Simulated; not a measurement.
# Calculations on Sn8TeO15 and related structures

**1. Relaxation**

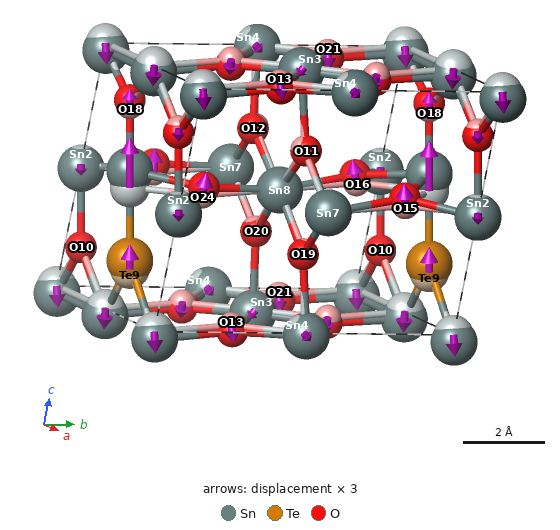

A relaxation of a defect cell of composition Sn8TeO15. The starting structure is drawn faded, the final one solid; purple arrows show the displacements, 3 times their true length.

A ball-and-stick model of the reduced cell (origin shifted), seen slightly off an axis. Lengths and directions refer to the drawn axes.

Method: DFT, PBE, plane-wave PAW, default files, scalar-relativistic.

Input
```yaml
crystal:
  lattice:
    - [-4.738, 4.738, 3.1865]
    - [4.738, -4.738, 3.1865]
    - [4.738, 4.738, -3.1865]
  atoms:
    - { symbol: Sn, position: [0.0, 0.0, 0.0] }
    - { symbol: Sn, position: [0.5, 0.5, 0.0] }
    - { symbol: Sn, position: [0.5, 0.0, 0.5] }
    - { symbol: Sn, position: [0.0, 0.5, 0.5] }
    - { symbol: Sn, position: [0.5, 0.5, 0.5] }
    - { symbol: Sn, position: [0.0, 0.0, 0.5] }
    - { symbol: Sn, position: [0.0, 0.5, 0.0] }
    - { symbol: Sn, position: [0.5, 0.0, 0.0] }
    - { symbol: Te, position: [0.15355, 0.15355, 0.3071] }
    - { symbol: O, position: [0.65355, 0.65355, 0.3071] }
    - { symbol: O, position: [0.65355, 0.15355, 0.8071] }
    - { symbol: O, position: [0.15355, 0.65355, 0.8071] }
    - { symbol: O, position: [0.65355, 0.34645, 0.5] }
    - { symbol: O, position: [0.15355, 0.84645, 0.5] }
    - { symbol: O, position: [0.15355, 0.34645, 0.0] }
    - { symbol: O, position: [0.65355, 0.84645, 0.0] }
    - { symbol: O, position: [0.34645, 0.34645, 0.6929] }
    - { symbol: O, position: [0.84645, 0.84645, 0.6929] }
    - { symbol: O, position: [0.84645, 0.34645, 0.1929] }
    - { symbol: O, position: [0.34645, 0.84645, 0.1929] }
    - { symbol: O, position: [0.34645, 0.65355, 0.5] }
    - { symbol: O, position: [0.84645, 0.15355, 0.5] }
    - { symbol: O, position: [0.84645, 0.65355, 0.0] }
    - { symbol: O, position: [0.34645, 0.15355, 0.0] }
kpoints:
  mp_grid: { grid: [4, 4, 4] }
scf:
  occupations: { method: fermi_dirac, width: 0.01 }
hamiltonian:
  xc: pbe
  pseudopotentials: { kind: paw }
output:
  forces: true
  stress: true
  populations: true
  efg:
    quadrupole_moments_barn: { Sn: -0.132, O: -0.02558 }
    contact_densities: true
relax:
  f_tol: 0.03
  max_steps: 40
```

Command:
```bash
dft run input.yaml --threads 1 --pin off --max-ram 3072MiB --backend cpu --events-out ev --progress --plain --runs-dir out
```

Atoms of which element are displaced furthest, and by how much?

Tin: up to 0.42 Å, against 0.21 Å for tellurium.

Describe the change and its energy.

After 5 accepted moves (6 points after the start) the energy has fallen by 8.313 eV per cell of the calculation. Largest force component: 16 eV/Å at the start, 0.029 eV/Å at the end. The line search rejected the trial step at point 5 of the run, counted from 0. Sn1 moves most: 0.42 Å along [−1 0 2]. By element the largest moves are Sn 0.42 Å, Te 0.21 Å, O 0.20 Å. The cell doesn't change. Among the contacts that change: Te9–O17 2.585 → 2.906 Å, Sn5–Te9 2.052 → 2.339 Å, Sn1–O18 2.058 → 1.781 Å, Sn5–O18 2.052 → 1.837 Å. Bond angles that change, for instance: O15–Sn2–O23 180.0° → 163.7°, Sn5–O18–Sn6 101.9° → 116.4°, Sn5–Te9–Sn6 101.9° → 88.0°. The run took 6.9 min on 1 thread of Arm Neoverse V2 (shared host), peak memory 0.98 GiB.

Limits of the set-up: the periodic images lie only 6.4 Å apart, so the values are limited by the cell's size.

**2. Relaxation**

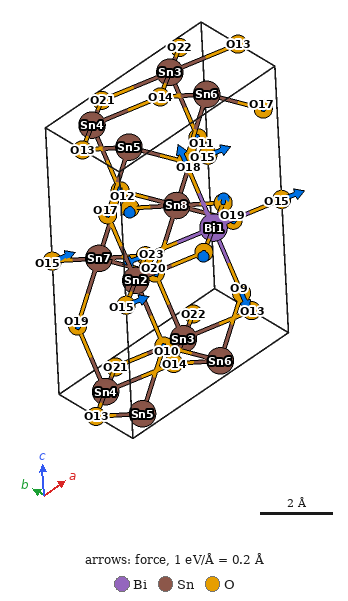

Starting geometry of a defect cell of composition Sn7BiO16 (cell charge −1) with the computed forces as blue arrows. A ball-and-stick model of the reduced cell (origin shifted), seen slightly off an axis. Lengths and directions refer to the drawn axes.

These are results of an electronic-structure code, DFT, PBE, plane-wave PAW, default files, scalar-relativistic, not measurements. Settings: plane-wave cutoff 420 eV; k-point mesh 4 × 4 × 4; occupations fermi dirac; smearing width 0.01 eV; no spin polarisation; atoms relaxed in a fixed cell; force threshold 0.03 eV/Å; at most 40 steps.

**Is this structure relaxed? If not, where do the atoms go?**

It isn't relaxed: the largest force vector, on O atoms, is 3.55 eV/Å. The final displacements follow the starting forces only in part (cosine between the two patterns 0.83). The largest moves, 0.18 Å, are those of O atoms. Bi and Sn stay in place. The lattice vectors keep their values. Among the contacts that change: Bi–O 2.052 → 2.230 Å, Bi–O 2.058 → 2.170 Å, O–Sn 2.058 → 1.969 Å, O–Sn 2.052 → 2.000 Å. Bond angles that change, for instance: O–Sn–O 101.9° → 92.2°, O–Sn–O 78.1° → 87.8°, Sn–O–Sn 129.1° → 138.4°. After 4 geometry steps the energy has fallen by 1.697 eV per cell of the calculation. Largest force component: 2.5 eV/Å at the start, 0.0031 eV/Å at the end.

Limits of the set-up: the periodic images lie only 6.4 Å apart, so the values are limited by the cell's size; the cell is charged, on a uniform background, and energies carry no finite-size correction.

**3. Defect**

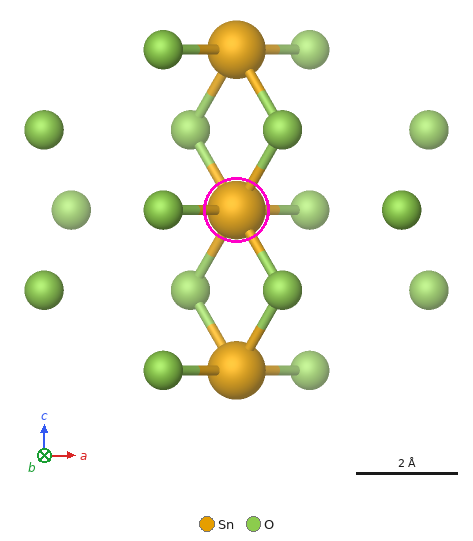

Perfect SnO2. A ball-and-stick model of the atoms within 4.6 Å of one point, in a slice 3.4 Å thick across the line of sight, seen along the b axis.

Level of theory: DFT, PBE, plane-wave PAW, default files, scalar-relativistic. (plane-wave cutoff 420 eV; k-point mesh 4 × 4 × 4; occupations fermi dirac; smearing width 0.01 eV; no spin polarisation) A uniform background neutralises the charged cell. The axes drawn are those of the host's conventional cell.

A tin atom is replaced by bismuth at the ringed place, in charge state −1. The supercell has 24 sites, and the atoms are relaxed at the host's cell.

### How do the neighbours respond?

In the host the Sn atom has 6 O at 2.05 to 2.06 Å; the Bi atom ends with 6 O at 2.17 to 2.23 Å. Of the host's atoms, an oxygen atom moves furthest from its site, by 0.18 Å. Relaxing the atoms from the host's sites lowers the energy by 1.70 eV.

The relaxed defect, seen from the same direction:

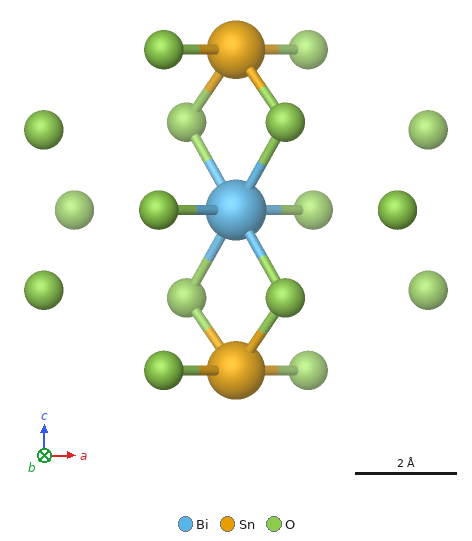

Limits of the set-up: the periodic images lie only 6.4 Å apart, so the values are limited by the cell's size; the cell is charged, on a uniform background, and energies carry no finite-size correction.
